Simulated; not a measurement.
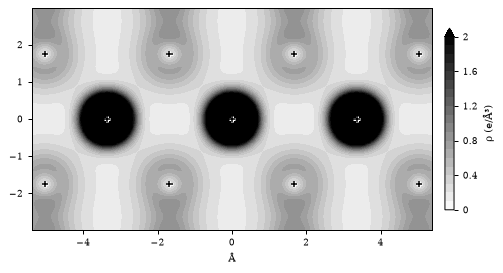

The valence electron density on a plane through atoms (crosses mark nuclei in the plane).

These are results of an electronic-structure code, DFT PBEsol, scalar-relativistic, plane waves, PAW, not measurements.

Candidates:
A. ScB₂, a = 3.04 Å, b = 3.04 Å, c = 3.36 Å, α = 90.00°, β = 90.00°, γ = 120.00°. Space group P6/mmm; changed on purpose from its base cell (volume × 0.91, shape and atoms relaxed); computed pressure about 22 GPa in this cell; computed without spin polarisation.
B. Cu, a = 3.56 Å, b = 3.56 Å, c = 3.56 Å, α = 90.00°, β = 90.00°, γ = 90.00°. Space group Fm-3m; computed without spin polarisation.
C. TiAl, a = 4.46 Å, b = 4.46 Å, c = 10.93 Å, α = 90.00°, β = 90.00°, γ = 60.00°. Space group Pm-3m; a cell that goes back to a database of computed crystals (as listed there, or changed since), not necessarily the ambient phase; computed without spin polarisation.

**Which system is this?**

Candidate A: ScB₂ on the (110) plane of the conventional cell, which holds Sc and B. Sc–B (2.43 Å): ρ is about 0.3 e/Å³ halfway.

Wall times: PBEsol cell relaxation, 2.3 s on 4 threads of Intel Xeon 6975P-C (Granite Rapids); PBEsol fixed-volume relaxation (3 atoms), 26 s on one thread of Arm Neoverse V1; PBEsol single point (12 atoms), 65 s on 2 threads of Arm Neoverse V1. This isn't a like-for-like benchmark. The hosts were shared with other jobs. The program was a development build.
